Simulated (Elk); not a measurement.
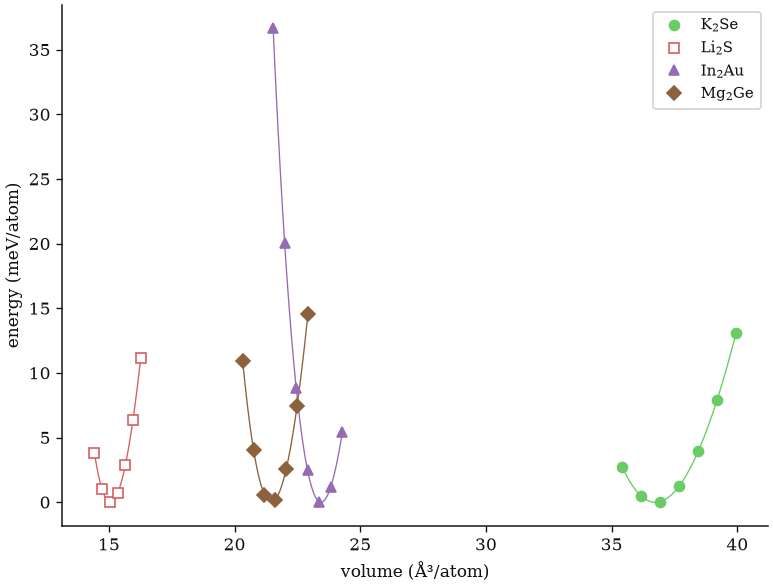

How it was computed, with Elk 11.2.3 (patched build): all-electron LAPW DFT, no spin polarisation; energies at scaled volumes of the given cell, shape and fractions fixed, counted from the fit's minimum, third-order Birch-Murnaghan fit. Level: PBEsol.

occupations Fermi–Dirac; smearing width 0.05 eV; potentials APW+lo converged.

Figure. Energy against volume, with one curve for each compound, for In₂Au, K₂Se, Li₂S and Mg₂Ge (all in space group Fm-3m (No. 225)).

Settings that differ: K2Se: k mesh 6×6×6; Li2S: k mesh 8×8×8; In2Au: k mesh 7×7×7; Mg2Ge: k mesh 7×7×7.

The fitted equilibrium volumes, smallest first, are Li₂S 15.061, Mg₂Ge 21.460, In₂Au 23.435, K₂Se 36.740 Å³/atom. The fitted bulk moduli, smallest first, are K₂Se 17.4, Li₂S 42.1, Mg₂Ge 52.8, In₂Au 61.6 GPa.

Caveats: spin-orbit coupling left out, heavy elements (In2Au).

Timing: 4 timed runs behind this (PBEsol equation of state; inputs of 3 atoms) took 3.3 to 4.4 min of wall time each, on 8 threads of various Arm Neoverse and Intel Xeon processors. Launch command: `OMP_NUM_THREADS=8 elk`. The hosts were shared, so the times are rough.
